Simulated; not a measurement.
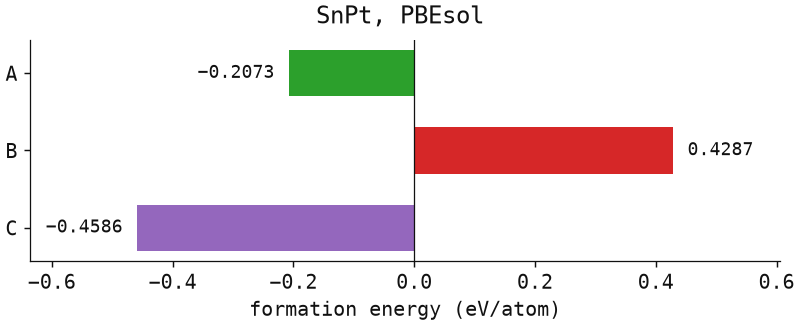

The figure shows the formation energies of the crystals made by putting other elements on the sites of Sn for SnPt, space group P6_3/mmc (No. 194). The labels are replaced by letters. In alphabetical order the cases are: Ge; Ni; Pb.

Cell as given: a = 4.124 Å, b = 4.124 Å, c = 5.439 Å, α = 90.00°, β = 90.00°, γ = 120.00°; 4 atoms.

Calculation: elements put in turn on all sites of one element of the given relaxed cell, each crystal relaxed again keeping its symmetry; energy over elements is per atom, over the elements' standard states; plane waves with PAW datasets, Γ-centred k mesh; energies extrapolated to zero smearing. Level: PBEsol, no spin-orbit coupling.

```tsv
setting	value
wave cutoff	420 eV
```

Crystals with magnetic elements were run with spin.

Which letter stands for which element in place of Sn?

A: Pb (−0.2073 eV/atom); B: Ni (0.4287 eV/atom); C: Ge (−0.4586 eV/atom).

Keep in mind: starting moments lost.

Cost: 4 timed runs behind this (PBEsol cell relaxation; inputs of 4 atoms) took 65 s to 3.9 min of wall time each, on one thread of Arm Neoverse V1 or Arm Neoverse V2. The hosts were shared, so the times are rough. The program was a development build.
